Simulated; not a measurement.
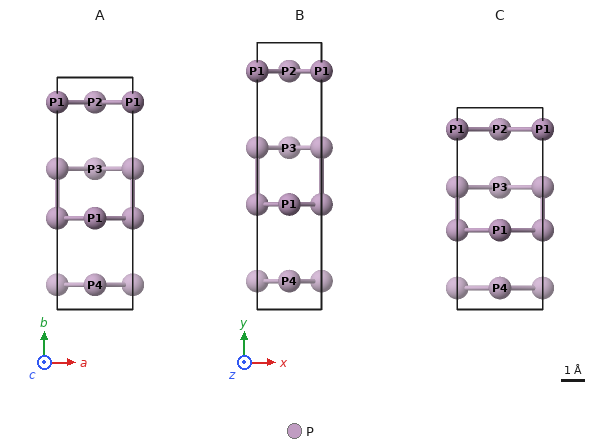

Solid P (Cmce): the cell is strained along x and oppositely along y, with the atoms kept at their fractional coordinates. x, y and z are the Cartesian axes of the input. The picture is a ball-and-stick view of the conventional cell (2 times the calculation's cell), repeated 1 × 1 × 1 with one cell outlined, seen along the c axis. Lengths and directions refer to the drawn axes.

Method: DFT PBE+D3(BJ), scalar-relativistic, plane waves, PAW. Set-up: plane-wave cutoff 420 eV; k-point mesh 16 × 16 × 12; occupations gaussian; smearing width 0.15 eV; no spin polarisation. Energies (free energies at the smearing named) are counted from the relaxed crystal.

Q: Order these geometries by energy, lowest first.

A: Lowest first: A (the strain 0.00, 0 meV/atom), C (the strain 0.1312, 371 meV/atom), B (the strain −0.15, 466 meV/atom). Over the whole scan: of the computed points the lowest is at the strain 0.00, 0 meV/atom. At the ends of the scan the energy is 466 meV/atom (−0.15) and 495 meV/atom (0.15). The distortion keeps the space group Cmce. At the strain −0.15 the cell of the drawing goes a 3.323 → 2.824 Å, b 10.192 → 11.720 Å.

Timing: 10 of the runs behind this (PBE+D3(BJ) single point; inputs of 4 atoms) needed 12 to 18 s of wall time each (median 13 s), on one thread of Intel Xeon 6975P-C (Granite Rapids). Launch command: `dft run input.yaml --threads 1 --pin off --max-ram 2560MiB --backend cpu --events-out ev --progress --plain --runs-dir out`. The hosts were shared, so the times are rough. The program was a development build.
